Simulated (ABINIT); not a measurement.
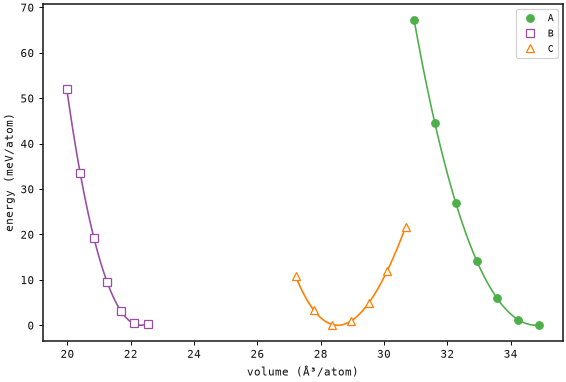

Plotted: energy against volume, with one curve for each compound, for BeTe, CdSe and CdTe (all in space group F-43m (No. 216)). The labels are replaced by letters.

Method: plane-wave DFT, no spin polarisation; energies at scaled volumes of the given cell, shape and fractions fixed, counted from the fit's minimum, third-order Birch-Murnaghan fit (ABINIT 10.8.3). Level: PBE with D3.

| setting | value |
| --- | --- |
| occupations | Fermi–Dirac |
| smearing width | 0.05 eV |
| potentials | JTH PAW PBE v2.0 |

> Which letter stands for which compound?

A: CdTe; B: BeTe; C: CdSe.

Keep in mind: the fit and the printed pressures may not fully agree, or the minimum may lie near the end of the range (CdTe); pressures at fixed basis lie under the slope of the energies; the cutoff is too low for a sound stress, which is left out.

Run times: 3 timed runs behind this (PBE+D3 equation of state; inputs of 2 atoms) took 46 s to 1.9 min of wall time each, on one thread of Arm Neoverse V1 or Arm Neoverse V2. Launch command: `abinit run.abi > log 2>&1`. The hosts were shared, so the times are rough.
